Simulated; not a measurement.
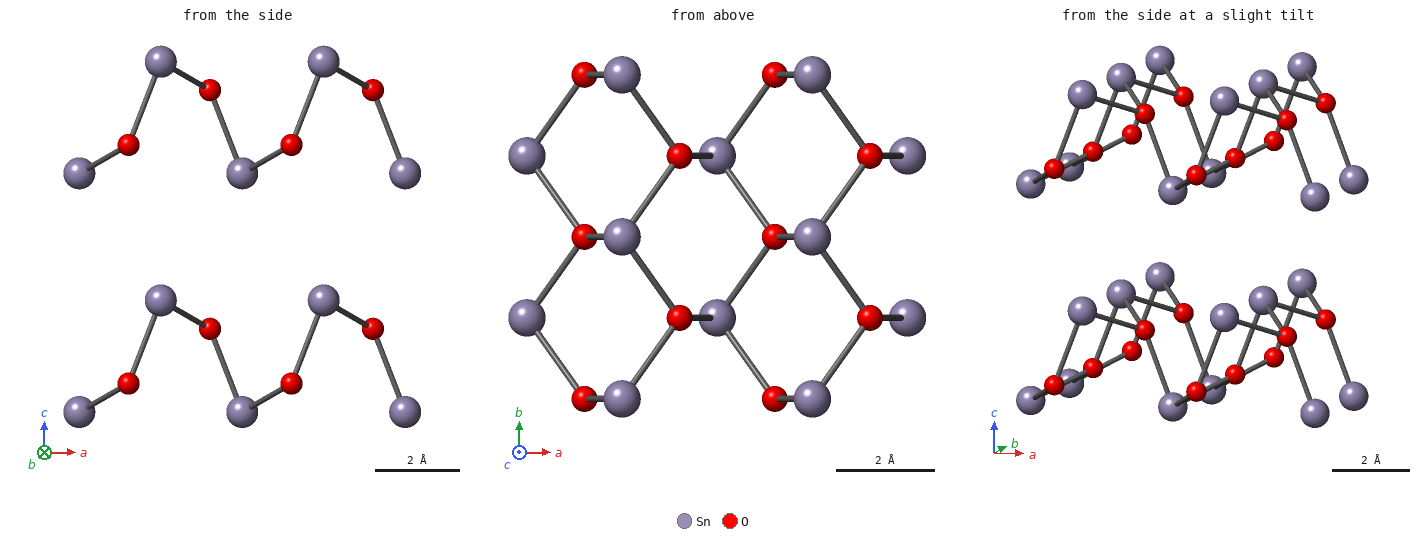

A ball-and-stick picture of a periodic slab, seen from the side, from above and from the side at a slight tilt. The surface normal points up in side views; the vacuum is left out. 2×2 cells are drawn in the plane, with atoms at the edges repeated.

The cell holds 4 Sn, 4 O.

Give the termination of both faces.

Answer. The top face ends in Sn, the bottom face in Sn. The two faces are alike.

How far does the slab extend along the normal?

Answer. About 8 Å from the lowest to the highest atom.

What is the stacking of atomic planes, top to bottom?

Answer. Eight planes: Sn / O / O / Sn / Sn / O / O / Sn.

The cell started as a structure listed in the Materials Project. The crystal was then opened or pressed together across a cut. An electronic-structure calculation with the program was run on it.

Cost: the PBEsol single point behind this (8 atoms in its input) took 42 s of wall time on 2 threads of Intel Xeon at 2.5 GHz (Skylake/Cascade Lake), with a peak memory of 0.59 GiB. The host was shared, and the program was a development build.
